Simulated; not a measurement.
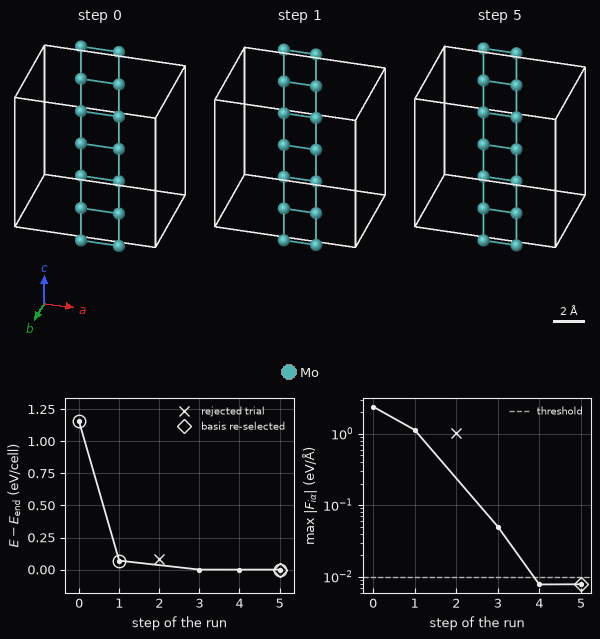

Frames of a relaxation of a wire of composition Mo, marked on the history of the run. Style: ball-and-stick. Shown: the 2 repeat of the cell, with the vacuum cut short, from a free direction.

Case: ladder chain of atoms.

Theory: DFT PBE, scalar-relativistic, plane waves, PAW.

The input:
```yaml
crystal:
  lattice:
    - [11.6, 0.0, 0.0]
    - [0.0, 9.3, 0.0]
    - [0.0, 0.0, 4.9266405123]
  atoms:
    - { symbol: Mo, position: [0.3885135229, 0.5, 0.0], spin: 1.5 }
    - { symbol: Mo, position: [0.3885135229, 0.5, 0.5], spin: 1.5 }
    - { symbol: Mo, position: [0.6114864771, 0.5, 0.0], spin: 1.5 }
    - { symbol: Mo, position: [0.6114864771, 0.5, 0.5], spin: 1.5 }
basis:
  ecutwfc: 420
kpoints:
  mp_grid: { grid: [1, 1, 13] }
hamiltonian:
  xc: pbe
scf:
  occupations: { method: gaussian, width: 0.05 }
output:
  forces: true
  stress: true
  eigenvalues: true
  populations: true
  write_density: true
  write_potential: true
  elf: true
  volumetric_format: npy
magnetization:
  spin_polarized: true
relax:
  adjacent_minimum: "off"
  f_tol: 0.01
  max_steps: 45
  cell: { fix: [a, b, alpha, beta, gamma], stress_tol: 0.03 }
```

Run as
```bash
dft run input.yaml --threads 2 --pin off --max-ram 5120MiB --backend cpu --events-out ev --progress --plain --runs-dir out
```

### What happens along the run?

After 3 accepted moves (5 points after the start) the energy has fallen by 1.155 eV per cell of the calculation. Largest force component: 2.4 eV/Å at the start, 0.0078 eV/Å at the end. The line search rejected the trial step at point 2 of the run, counted from 0. The SCF was repeated once at an unchanged geometry on a basis and grid sized afresh for the cell, which shifted the energy by 0.2 meV per cell of the calculation at most. The largest moves relative to the structure's centre, 0.17 Å, are those of Mo1, Mo2, Mo3 and Mo4. Along the periodic axis the drawn cell goes c 9.853 → 9.758 Å (−1.0 %). Among the contacts that change: Mo1–Mo3 2.586 → 2.252 Å, Mo1–Mo2 2.463 → 2.440 Å. The program noted that the starting moments weren't kept. The run took 12 min on 2 threads of Intel(R) Xeon(R) Processor @ 2.50GHz (Skylake/Cascade Lake), on a shared host, peak memory 1.1 GiB. Energy changes below include the shifts from bases selected anew. From step 0 to 1: Mo atoms move most (0.20 Å), energy −1.085 eV per cell of the calculation. From step 1 to 5: Mo atoms move most (0.03 Å), energy −69.8 meV per cell of the calculation.

```csv
step,"E − E(0), meV/atom","largest force component, eV/Å",note
0,0.00,2.3884,
1,-271.19,1.1300,
2,-268.27,1.0287,rejected
3,-288.65,0.0503,
4,-288.69,0.0078,
5,-288.65,0.0078,"same geometry, new basis"
```

Limits of the set-up: the k-point mesh may be coarse for a cell with partly filled bands.
